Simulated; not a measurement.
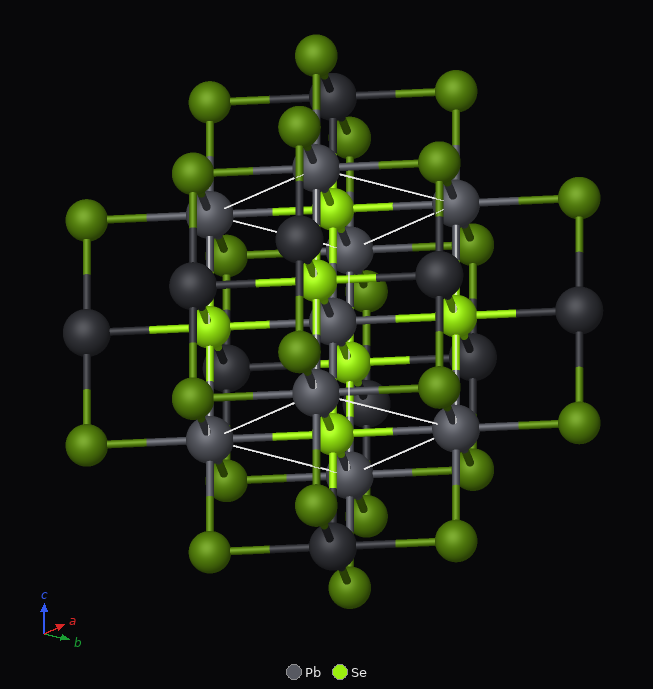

This ball-and-stick model is shown from a general direction. Thin lines show the conventional unit cell, with boundary atoms drawn in all their periodic places. Bonded atoms from the next cells complete the picture, in fainter colours.

PbSe, space group I4/mmm (No. 139), a = 4.39 Å, b = 4.39 Å, c = 5.96 Å, α = 90.00°, β = 90.00°, γ = 90.00°.

Level of theory and settings: DFT PBE, scalar-relativistic, plane waves, PAW, a kinetic-energy cutoff of 420 eV, k-points about 0.18 Å⁻¹ apart, Gaussian smearing of 0.03 eV, no spin polarisation.

### Classify it as metallic or gapped, with the value.

A semiconductor at this level, with a gap of 0.24 eV on the k-mesh (the true edges may lie between mesh points, so the gap can be somewhat smaller).

### Give the pressure and its sign.

The computed pressure is 2.6 GPa (compressed: it would expand). The stress isn't hydrostatic: its largest component is 6.4 GPa in size.

Its origin is a structure as deposited in the Crystallography Open Database. The cell was then strained or its atoms displaced on purpose. The program was used for an electronic-structure calculation on it.

A run of the PBE single point behind this (2 atoms in its input) needed 8.3 s (wall time) on one thread of Arm Neoverse V1, with a peak memory of 0.38 GiB. Command: `dft run input.yaml --threads 1 --pin off --max-ram 2560MiB --backend cpu --events-out ev --progress --plain --runs-dir out`. The host was shared, so the time is rough. The program was a development build.
